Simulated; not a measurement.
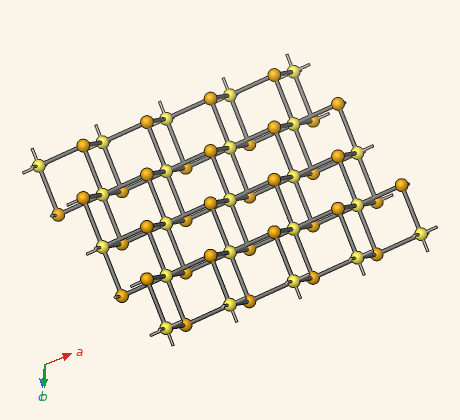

The net above was derived from one of the structures below (computed or model cells, partly hypothetical) by pruning terminal atoms and folding two-connected atoms into edges (only the bonds listed count; of a layer or chain structure one layer or chain is shown).

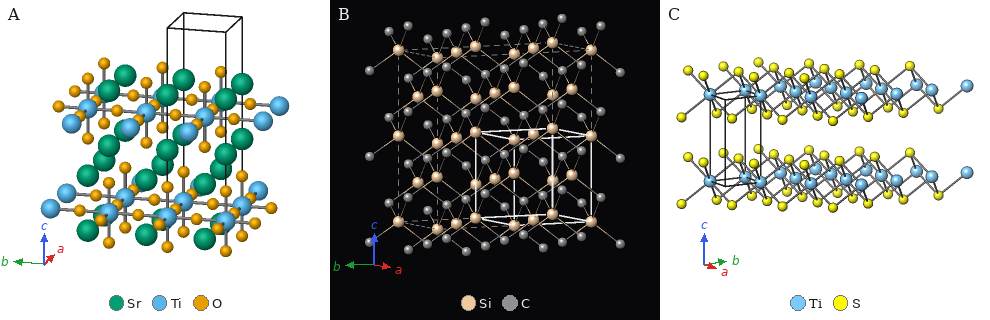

A: Sr2TiO4 (bonds: O–Ti below 2.3 Å)
B: SiC (bonds: C–Si below 2.1 Å)
C: TiS₂ (bonds: S–Ti below 2.7 Å)
All are geometries used in or obtained from electronic-structure calculations.

Which structure gives this net?

Answer. C, TiS₂: a binodal (3,6)-connected, two-periodic (layers) net; S is a 3-connected node; Ti is a 6-connected node, in the ratio 2:1. It is the kgd net, known from the layers of CdI2 (1T type). The others give a uninodal 4-connected, two-periodic (layers) net (A) and a uninodal 4-connected, three-periodic net (B).

Timing: 3 timed runs behind this (inputs of 2 to 7 atoms) needed 12 s to 3.5 min of wall time each, on 1 to 2 threads of Intel Xeon Platinum 8488C (Sapphire Rapids) or Intel Xeon at 2.5 GHz (Skylake/Cascade Lake), where recorded. Some hosts were shared with other jobs. The program was a development build.
